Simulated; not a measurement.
Input

```
crystal:
  lattice:
    - [6.4302767558, -1.9113123749, 0.0089298898]
    - [6.4302767558, 1.9113123749, 0.0089298898]
    - [-0.0526601191, 0.0, 3.9676240069]
  atoms:
    - { symbol: Nb, position: [0.8532943957, 0.8532943957, 0.9358163644] }
    - { symbol: Nb, position: [0.1467056043, 0.1467056043, 0.0641836356] }
    - { symbol: O, position: [0.8511362005, 0.8511362005, 0.4869320984] }
    - { symbol: O, position: [0.1488637995, 0.1488637995, 0.5130679016] }
    - { symbol: O, position: [0.0, 0.0, 0.0] }
    - { symbol: O, position: [0.6848722916, 0.6848722916, 0.0040066785] }
    - { symbol: O, position: [0.3151277084, 0.3151277084, 0.9959933215] }
basis:
  ecutwfc: 420
kpoints:
  mp_grid: { grid: [8, 8, 8] }
hamiltonian:
  xc: pbesol
scf:
  occupations: { method: gaussian, width: 0.02 }
output:
  forces: true
  stress: true
  eigenvalues: true
  write_density: true
  write_potential: true
  elf: true
  volumetric_format: npy
relax:
  adjacent_minimum: "off"
  f_tol: 0.005
  max_steps: 80
  cell: { stress_tol: 0.05 }
```

Command:

```sh
dft run input.yaml --threads 2 --pin off --max-ram 5120MiB --backend cpu --events-out ev --progress --plain --runs-dir out
```

Below, planes, directions and counts refer to the conventional cell (a = 12.87 Å, b = 3.82 Å, c = 3.96 Å, α = 90.00°, β = 90.66°, γ = 90.00°).

The fields are those of the run's last geometry, not of the input's.

Space group C2/m; a structure from a database of computed crystals, not necessarily the ambient phase.

The calculation used DFT PBEsol, scalar-relativistic, plane waves, PAW.

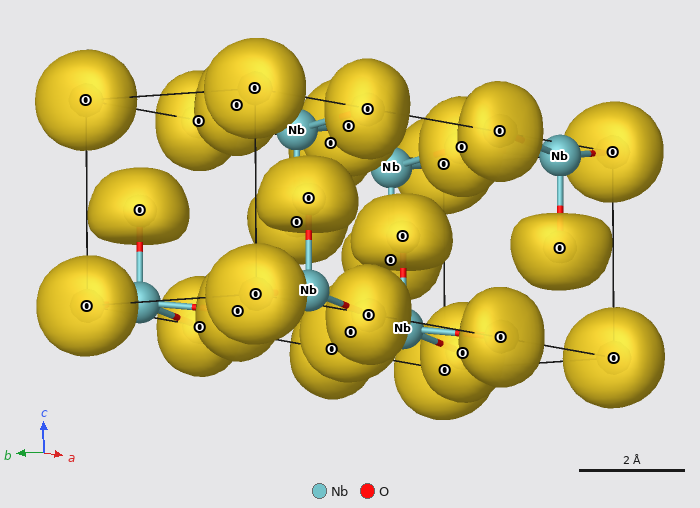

Nb$_{2}$O$_{5}$. Isosurface of the ELF at 0.65 (yellow), seen at an oblique angle. Only the valence region is drawn (cores and ρ < 0.01 e/Å³ removed). Sticks mark near contacts.

In a PAW calculation such maps are meaningful between the atoms, not at the nuclei.

### Describe the localisation domains.

The ELF exceeds this value in ten regions wrapped around O (the valence shell of each), counted in one cell of 14 atoms. Any copies at cell faces, edges or corners count once. Profiles from the grid: Nb–O (1.78 Å): the ELF peaks at about 0.80 in the valence shell of O, 0.5 Å from its nucleus, and drops to about 0.30 between the two atoms. Nb–O (1.90 Å): the ELF peaks at about 0.80 in the valence shell of O, 0.5 Å from its nucleus, and drops to about 0.25 between the two atoms (no shared electron pair shows on this line).

### Does the calculation give a band gap?

It is gapped, with a Kohn–Sham gap of 2.2 eV on the k-point mesh (the band edges may lie off the mesh, which would make the gap smaller).

Cost: a run of the PBEsol cell relaxation behind this (7 atoms in its input) took 2.4 min of wall time on 2 threads of Intel Xeon at 2.7 GHz, with a peak memory of 0.7 GiB. The host was shared, and the program was a development build.
